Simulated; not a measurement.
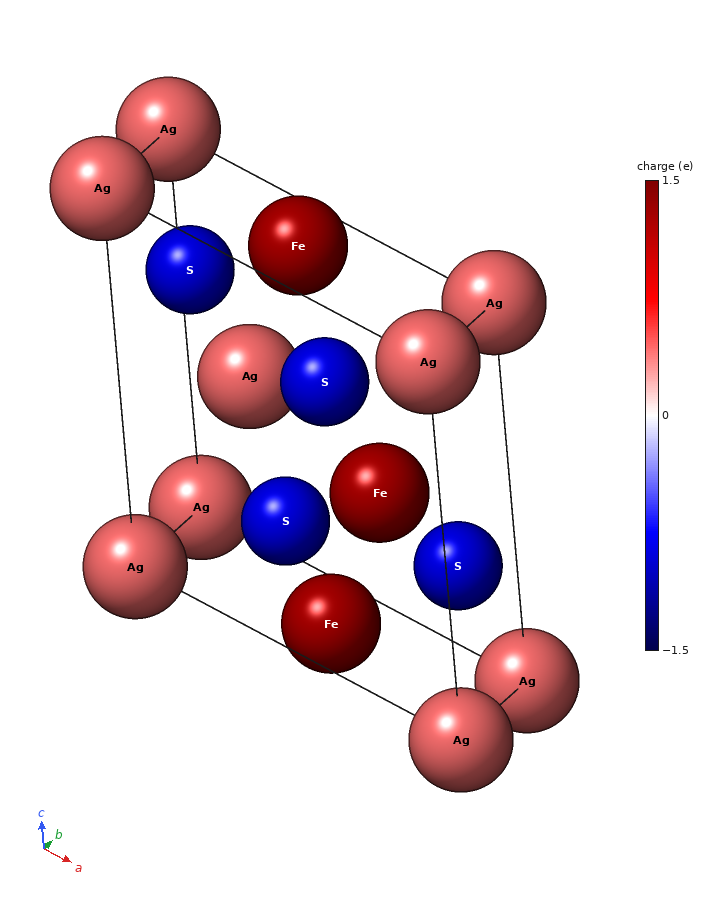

View slightly off an axis, drawn as a spheres-only model. One cell (the run's own, in a reduced setting) is framed, with atoms on its boundary repeated. The atoms of this FeAgS2 cell are coloured by their Bader charge.

Method: DFT, PAW plane waves, PBE with on-site terms; plane-wave cutoff 420 eV, k-points about 0.32 Å⁻¹ apart, Fermi-Dirac smearing of 0.1 eV, 17 % on-site exact exchange on Fe d, collinear spins. The state is antiferromagnetic.

Q: Which element is the most positive, and which the most negative?

A: Most positive: Fe; most negative: S. Charges: about Fe +1.2 e; Ag +0.4 e; S -0.8 e.

The model is a structure as deposited in the Crystallography Open Database, scaled to 104.3 % of the listed volume; its atoms and cell weren't optimised. It went into a calculation with the program.

The run behind this (8 atoms in its input) took 2.5 min on one thread (processor not recorded). The program was a development build.
